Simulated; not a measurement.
Ru: geometry relaxation (part 1 of 2)

The run: geometry relaxation of Ru (Cmcm, 8 atoms in the cell). Method and program: DFT PBE, scalar-relativistic, plane waves, PAW, no spin polarisation.

The structure derives from an entry of the Crystallography Open Database. It belongs to a series of runs on one base structure; here: film's bulk on the substrate's plane, third vector and atoms relaxed.

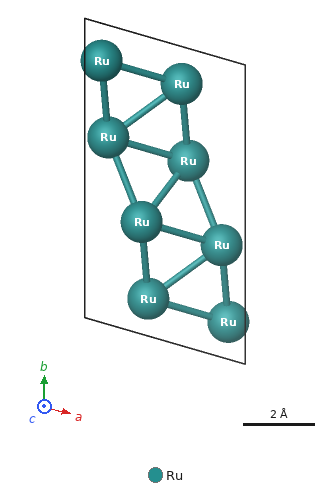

Fig. 1: The structure as given in the input (ball-and-stick view of the cell of the calculation, along the c axis). An atom can appear more than once, as a periodic image. Near neighbours in the periodic cell (some may lie outside the picture): Ru has 12 Ru at 2.59 to 2.77 Å.

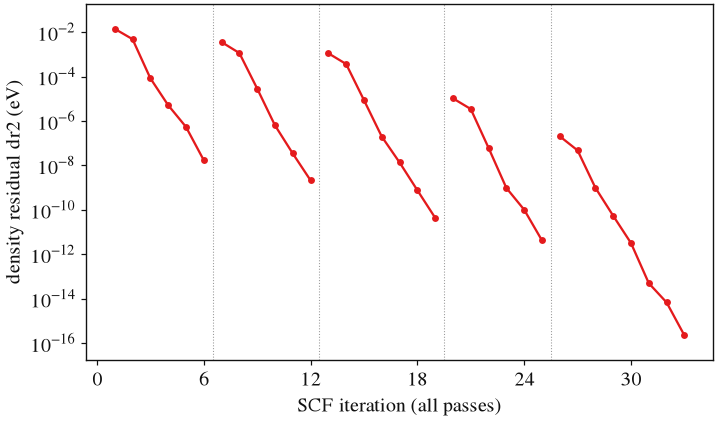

Fig. 2: Convergence of the self-consistent field: density residual dr2 against the SCF iteration. The dotted lines part the SCF passes of the relaxation: geometry steps, rejected trials and re-solves on a re-selected basis. The 5 passes take 6 to 8 iterations each, 33 in all.

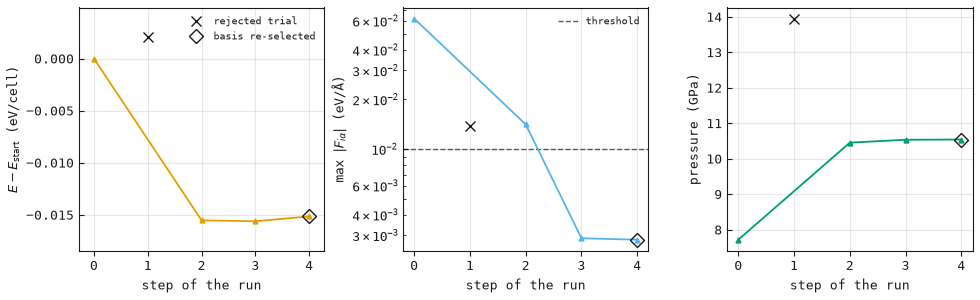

Fig. 3: Progress of the relaxation, step by step (the first geometry is step 0 here and step 1 in the log).

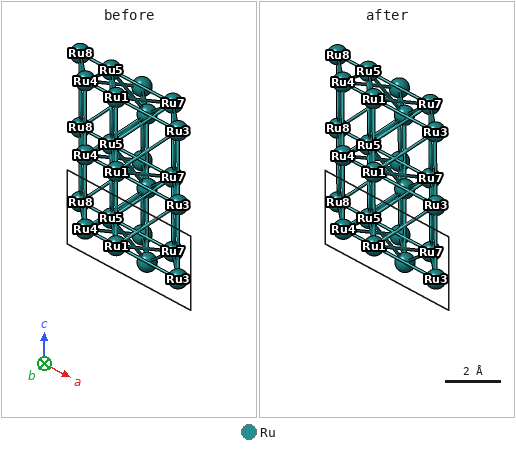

Fig. 4: Before (left) and after (right) the relaxation, at one scale (ball-and-stick view of the cell of the calculation, repeated 1 × 1 × 3, along the b axis). After 3 geometry steps the energy has fallen by 15.6 meV per cell of the calculation. Largest force component: 0.062 eV/Å at the start, 0.0028 eV/Å at the end. Pressure: 7.72 GPa at the start and 10.54 GPa at the end. The line search rejected the trial step at point 1 (counted from 0) and went back. The atoms keep their places relative to the cell (all moves are under 0.005 Å). The volume changes by −0.9 %, with a stays at 5.470 Å, b stays at 8.648 Å, c 2.774 → 2.756 Å (−0.7 %), β 119.5° → 119.7°. Distances before and after: Ru1–Ru1 2.774 → 2.756 Å, Ru1–Ru5 2.607 → 2.596 Å. The space group, which depends on the tolerance, stays Cmcm (No. 63). A last SCF at the same geometry on a re-selected plane-wave basis shifts the energy by +0.5 meV per cell of the calculation. (Atoms are counted from 1 in the order of the input.)

The input that produced these results follows, with the program's output.

**Input**
```yaml
crystal:
  lattice:
    - [5.469762385, 0.0, 0.0]
    - [-2.7348811925, 8.2046435775, 0.0]
    - [-1.3674405963, 0.0, 2.4140797262]
  atoms:
    - { symbol: Ru, position: [0.3958333333, 0.125, 0.3333333333] }
    - { symbol: Ru, position: [0.6458333333, 0.625, 0.3333333333] }
    - { symbol: Ru, position: [0.8958333333, 0.125, 0.3333333333] }
    - { symbol: Ru, position: [0.1458333333, 0.625, 0.3333333333] }
    - { symbol: Ru, position: [0.3541666667, 0.375, 0.6666666667] }
    - { symbol: Ru, position: [0.6041666667, 0.875, 0.6666666667] }
    - { symbol: Ru, position: [0.8541666667, 0.375, 0.6666666667] }
    - { symbol: Ru, position: [0.1041666667, 0.875, 0.6666666667] }
basis:
  ecutwfc: 420
kpoints:
  mp_grid: { grid: [7, 5, 14] }
hamiltonian:
  xc: pbe
scf:
  occupations: { method: gaussian, width: 0.1 }
output:
  forces: true
  stress: true
  eigenvalues: true
relax:
  adjacent_minimum: "off"
  f_tol: 0.01
  max_steps: 50
  cell: { fix: [a, b, gamma], stress_tol: 0.1 }
```

Launch command:
```bash
dft run input.yaml --threads 8 --pin off --max-ram 20480MiB --backend cpu --events-out ev --progress --plain --runs-dir out
```

**The program's output**
```
Warning: crystal.symmetry: narrowed to the stabiliser of the k-point mesh — unitary ops 16 → 8; excluded 8 operations that carry a point of the 7×5×14 mesh (shift [0, 0, 0]) off the mesh (the run samples exactly the mesh kpoints.mp_grid names, as under crystal.symmetry.detect: false, and its converged state has the mesh's symmetry, not the crystal's; ε∞, the Born charges and the force constants of a linear response (`dielectric:` by the response, `phonons.method: dfpt`) are averaged over those of the crystal's operations that the state keeps within a tolerance, where `mesh_tensors`, `unaveraged_element` or `gamma_mean_max_change_ev_ang2` stands beside them; a row that `dielectric.field_direction` solves alone is averaged likewise, with nothing beside; a Γ-centred mesh of equal divisions is mapped onto itself by every operation and keeps the whole group, as does a half-shifted one under kpoints.further_shifts: images)
Engine: dft, aarch64-unknown-linux-gnu
Pseudopotentials: kind: paw
Pseudopotential: Ru, paw, valence charge 16, recommended cutoff 420 eV (normal), Ru.paw
Functional definition: PBE
  parameter kappa = 0.804
  parameter beta = 0.06672455060314922
  exchange = pbe_x(kappa = kappa, mu = beta*pi^2/3)
  correlation = pbe_c(beta = beta)
Crystal: 8 atoms, lattice volume = 108.338 Å³
Basis set: ecut = 420 eV, 2115 PW (Γ), exchange–correlation on 80×120×40 points (8 copies of the dense FFT grid, shifted against one another)
Bands: 77, of which v1, the nominal top of the filled ones, is band 64 counted from 1 (63 counted from 0)
Symmetry: 8 space group operations
k-points: 246 of 490
Non-local potential: Ru, projectors of the file, l = 0: 3, l = 1: 2, l = 2: 2, l = 3: 1
PAW form: soft (Blöchl's): semilocal exchange-correlation on the pseudo side does not see the compensation charge
PAW one-centre angular grid: Ru, 590 points (default); XC on 64 Gauss nodes
Initial density: superposition of atomic densities (neutral atoms: chi_scale 0, normalization atom), corrected by the library's trained network
Initial wavefunctions: pseudopotential atomic-orbital guess
Functional: x = pbe(κ = 0.804, μ = 0.2195149727645171), c = pbe(β = 0.06672455060314922)
SCF iter   1: F=—  HF=-47029.048535 eV  |F-HF|=—  |Δ(HF+E_count)|=         —  Δρ=7.43e-3  dr2=1.40e-2  ethr=1.77e-3  ⟨swp⟩=5.1  Hψ=58989  notcnv=0
preconditioner: auto → Kerker (q_TF=auto, 2.805 Å⁻¹)  [metal: Δε(μ)=0.006 eV  Ē_g=4.972 eV  σ=0.100 eV  W_gap=0.03  n_scr=44 (ndim 8)  ℏωp=28.5 eV  f_vac=0.000  D(μ)=7.99/eV (n_scr^D=94)]
SCF iter   2: F=—  HF=-47029.060139 eV  |F-HF|=—  |Δ(HF+E_count)|=   1.16e-2  Δρ=4.31e-3  dr2=4.80e-3  ethr=1.09e-5  ⟨swp⟩=2.0  Hψ=34700  notcnv=0
SCF iter   3: F=—  HF=-47029.064514 eV  |F-HF|=—  |Δ(HF+E_count)|=   4.38e-3  Δρ=3.41e-4  dr2=8.38e-5  ethr=3.75e-6  ⟨swp⟩=2.0  Hψ=25344  notcnv=0
SCF iter   4: F=—  HF=-47029.064454 eV  |F-HF|=—  |Δ(HF+E_count)|=   6.04e-5  Δρ=7.78e-5  dr2=5.14e-6  ethr=6.54e-8  ⟨swp⟩=2.0  Hψ=33702  notcnv=0
SCF iter   5: F=—  HF=-47029.064453 eV  |F-HF|=—  |Δ(HF+E_count)|=   7.73e-7  Δρ=2.40e-5  dr2=5.43e-7  ethr=4.02e-9  ⟨swp⟩=2.1  Hψ=23787  notcnv=0
SCF iter   6: F=-47029.064453 eV  HF=-47029.064453 eV  |F-HF|=3.19e-9  |Δ(HF+E_count)|=   1.09e-7  Δρ=4.64e-6  dr2=1.72e-8  ethr=7.81e-11  ⟨swp⟩=7.1  Hψ=67199  notcnv=0
SCF 1 converged in 6 iterations: F = -47029.064453 eV  dr2 = 1.72e-8
  greatest PAW one-centre occupation: 0.998 electrons in one spin orbital (limit 2), on the Ru atom at site 7 (counted from 0), in its partial waves of l = 0
relax step   1: F+E_penalty+E_count = -47029.06445294 eV  Δ(F+E_penalty+E_count) = +0.000e0 eV  max|allowed force component| = 6.193e-2 eV/Å  Δτ_max = 0.0000 Å  P = +7.720 GPa  Ω = 108.338 Å³  fix = [a, b, gamma]  reactions: a +2.331, b +25.564 GPa; gamma -8.569 GPa/rad  (6 SCF iters, dr2 threshold 1.00e-7 eV, accepted)
Crystal: 8 atoms, lattice volume = 106.294 Å³
Basis set: ecut = 420 eV, 2061 PW (Γ), exchange–correlation on 80×120×40 points (8 copies of the dense FFT grid, shifted against one another)
Initial density: handed on by an earlier stage of this run
Initial wavefunctions: those handed on with the density
iter 1 solved again at ethr=2.94e-6 eV; its pass at ethr=3.10e-3 eV (dr2=3.76e-3 eV) is discarded
SCF iter   1: F=—  HF=-47029.063057 eV  |F-HF|=—  |Δ(HF+E_count)|=         —  Δρ=2.23e-3  dr2=3.55e-3  ethr=2.94e-6  ⟨swp⟩=2.0  Hψ=89858  notcnv=0
preconditioner: auto → Kerker (q_TF=auto, 2.814 Å⁻¹)  [metal: Δε(μ)=0.002 eV  Ē_g=5.102 eV  σ=0.100 eV  W_gap=0.01  n_scr=44 (ndim 8)  ℏωp=28.8 eV  f_vac=0.000  D(μ)=7.82/eV (n_scr^D=90)]
SCF iter   2: F=—  HF=-47029.062564 eV  |F-HF|=—  |Δ(HF+E_count)|=   4.92e-4  Δρ=1.30e-3  dr2=1.14e-3  ethr=2.78e-6  ⟨swp⟩=1.1  Hψ=18956  notcnv=0
SCF iter   3: F=—  HF=-47029.062413 eV  |F-HF|=—  |Δ(HF+E_count)|=   1.51e-4  Δρ=1.96e-4  dr2=2.88e-5  ethr=8.87e-7  ⟨swp⟩=2.0  Hψ=25952  notcnv=0
SCF iter   4: F=—  HF=-47029.062370 eV  |F-HF|=—  |Δ(HF+E_count)|=   4.28e-5  Δρ=3.58e-5  dr2=6.36e-7  ethr=2.25e-8  ⟨swp⟩=2.0  Hψ=26081  notcnv=0
iter 5 did not close the SCF: its close was put off for the readings that it lacked (scf_convergence_deferred on its scf_iter line)
SCF iter   5: F=-47029.062370 eV  HF=-47029.062370 eV  |F-HF|=9.26e-9  |Δ(HF+E_count)|=   9.08e-8  Δρ=6.74e-6  dr2=3.44e-8  ethr=4.97e-10  ⟨swp⟩=2.3  Hψ=27712  notcnv=0
SCF iter   6: F=-47029.062370 eV  HF=-47029.062370 eV  |F-HF|=4.95e-10  |Δ(HF+E_count)|=   2.91e-9  Δρ=1.53e-6  dr2=2.12e-9  ethr=2.69e-11  ⟨swp⟩=2.0  Hψ=56399  notcnv=0
SCF 2 converged in 6 iterations: F = -47029.062370 eV  dr2 = 2.12e-9
relax step   2: F+E_penalty+E_count = -47029.06237019 eV  Δ(F+E_penalty+E_count) = +2.083e-3 eV  max|allowed force component| = 1.384e-2 eV/Å  Δτ_max = 0.0008 Å  P = +13.955 GPa  Ω = 106.294 Å³  energy of the carried Pulay correction = +1.000e-3 eV  fix = [a, b, gamma]  (6 SCF iters, dr2 threshold 8.00e-7 eV, rejected (line search))
Crystal: 8 atoms, lattice volume = 107.404 Å³
Basis set: ecut = 420 eV, 2089 PW (Γ), exchange–correlation on 80×120×40 points (8 copies of the dense FFT grid, shifted against one another)
iter 1 solved again at ethr=8.43e-7 eV; its pass at ethr=3.10e-3 eV (dr2=1.08e-3 eV) is discarded
SCF iter   1: F=—  HF=-47029.080234 eV  |F-HF|=—  |Δ(HF+E_count)|=         —  Δρ=1.21e-3  dr2=1.11e-3  ethr=8.43e-7  ⟨swp⟩=2.8  Hψ=89223  notcnv=0
preconditioner: auto → Kerker (q_TF=auto, 2.809 Å⁻¹)  [metal: Δε(μ)=0.002 eV  Ē_g=5.025 eV  σ=0.100 eV  W_gap=0.01  n_scr=44 (ndim 8)  ℏωp=28.7 eV  f_vac=0.000  D(μ)=7.95/eV (n_scr^D=90)]
SCF iter   2: F=—  HF=-47029.080073 eV  |F-HF|=—  |Δ(HF+E_count)|=   1.61e-4  Δρ=7.05e-4  dr2=3.64e-4  ethr=8.43e-7  ⟨swp⟩=1.0  Hψ=18953  notcnv=0
SCF iter   3: F=—  HF=-47029.080013 eV  |F-HF|=—  |Δ(HF+E_count)|=   5.97e-5  Δρ=1.06e-4  dr2=8.66e-6  ethr=2.84e-7  ⟨swp⟩=2.0  Hψ=26270  notcnv=0
SCF iter   4: F=—  HF=-47029.079975 eV  |F-HF|=—  |Δ(HF+E_count)|=   3.80e-5  Δρ=2.02e-5  dr2=1.98e-7  ethr=6.76e-9  ⟨swp⟩=2.0  Hψ=26450  notcnv=0
SCF iter   5: F=—  HF=-47029.079975 eV  |F-HF|=—  |Δ(HF+E_count)|=   2.51e-8  Δρ=4.22e-6  dr2=1.36e-8  ethr=1.55e-10  ⟨swp⟩=2.1  Hψ=33032  notcnv=0
SCF iter   6: F=—  HF=-47029.079975 eV  |F-HF|=—  |Δ(HF+E_count)|=   1.43e-9  Δρ=9.38e-7  dr2=7.61e-10  ethr=1.06e-11  ⟨swp⟩=2.0  Hψ=28749  notcnv=0
SCF iter   7: F=-47029.079975 eV  HF=-47029.079975 eV  |F-HF|=4.37e-11  |Δ(HF+E_count)|=  2.91e-11  Δρ=2.46e-7  dr2=4.38e-11  ethr=1.00e-12  ⟨swp⟩=4.0  Hψ=58909  notcnv=0
SCF 3 converged in 7 iterations: F = -47029.079975 eV  dr2 = 4.38e-11
relax step   3: F+E_penalty+E_count = -47029.07997514 eV  Δ(F+E_penalty+E_count) = -1.552e-2 eV  max|allowed force component| = 1.412e-2 eV/Å  Δτ_max = 0.0015 Å  P = +10.456 GPa  Ω = 107.404 Å³  energy of the carried Pulay correction = +4.545e-4 eV  fix = [a, b, gamma]  reactions: a +3.752, b +27.831 GPa; gamma -9.335 GPa/rad  (7 SCF iters, accepted)
Crystal: 8 atoms, lattice volume = 107.377 Å³
iter 1 solved again at ethr=8.31e-9 eV; its pass at ethr=3.10e-3 eV (dr2=1.06e-5 eV) is discarded
SCF iter   1: F=—  HF=-47029.080100 eV  |F-HF|=—  |Δ(HF+E_count)|=         —  Δρ=1.35e-4  dr2=1.04e-5  ethr=8.31e-9  ⟨swp⟩=2.2  Hψ=71574  notcnv=0
preconditioner: auto → Kerker (q_TF=auto, 2.809 Å⁻¹)  [metal: Δε(μ)=0.001 eV  Ē_g=5.029 eV  σ=0.100 eV  W_gap=0.00  n_scr=44 (ndim 8)  ℏωp=28.7 eV  f_vac=0.000  D(μ)=7.92/eV (n_scr^D=90)]
SCF iter   2: F=—  HF=-47029.080060 eV  |F-HF|=—  |Δ(HF+E_count)|=   3.91e-5  Δρ=7.78e-5  dr2=3.44e-6  ethr=8.09e-9  ⟨swp⟩=1.0  Hψ=18942  notcnv=0
iter 3 did not close the SCF: its close was put off for the readings that it lacked (scf_convergence_deferred on its scf_iter line)
SCF iter   3: F=-47029.080060 eV  HF=-47029.080060 eV  |F-HF|=3.71e-10  |Δ(HF+E_count)|=   7.17e-7  Δρ=1.17e-5  dr2=6.11e-8  ethr=2.68e-9  ⟨swp⟩=2.0  Hψ=26804  notcnv=0
iter 4 did not close the SCF: its close was put off for the readings that it lacked (scf_convergence_deferred on its scf_iter line)
SCF iter   4: F=-47029.080060 eV  HF=-47029.080060 eV  |F-HF|=1.89e-10  |Δ(HF+E_count)|=   1.56e-9  Δρ=1.48e-6  dr2=9.63e-10  ethr=4.78e-11  ⟨swp⟩=2.7  Hψ=34809  notcnv=0
iter 5 did not close the SCF: its close was put off for the readings that it lacked (scf_convergence_deferred on its scf_iter line)
SCF iter   5: F=-47029.080060 eV  HF=-47029.080060 eV  |F-HF|=1.46e-11  |Δ(HF+E_count)|=  3.49e-10  Δρ=4.85e-7  dr2=1.01e-10  ethr=1.00e-12  ⟨swp⟩=2.8  Hψ=34776  notcnv=0
SCF iter   6: F=-47029.080060 eV  HF=-47029.080060 eV  |F-HF|=0.00e0  |Δ(HF+E_count)|=  2.91e-11  Δρ=7.49e-8  dr2=4.20e-12  ethr=1.00e-12  ⟨swp⟩=1.0  Hψ=38876  notcnv=0
SCF 4 converged in 6 iterations: F = -47029.080060 eV  dr2 = 4.20e-12
relax step   4: F+E_penalty+E_count = -47029.08005976 eV  Δ(F+E_penalty+E_count) = -8.462e-5 eV  max|allowed force component| = 2.879e-3 eV/Å  Δτ_max = 0.0007 Å  P = +10.538 GPa  Ω = 107.377 Å³  energy of the carried Pulay correction = +4.679e-4 eV  fix = [a, b, gamma]  reactions: a +3.767, b +27.898 GPa; gamma -9.358 GPa/rad  (6 SCF iters, dr2 threshold 1.17e-7 eV, accepted)
Initial wavefunctions: pseudopotential atomic-orbital guess (no wavefunctions were taken with the density)
iter 1 solved again at ethr=4.50e-8 eV; its pass at ethr=3.10e-3 eV (dr2=5.76e-5 eV) is discarded
```

Time and hardware: the PBE cell relaxation behind this (8 atoms in its input) took 2.3 min on 8 threads of Arm Neoverse N1, with a peak memory of 1.7 GiB. The host was shared, and the program was a development build.
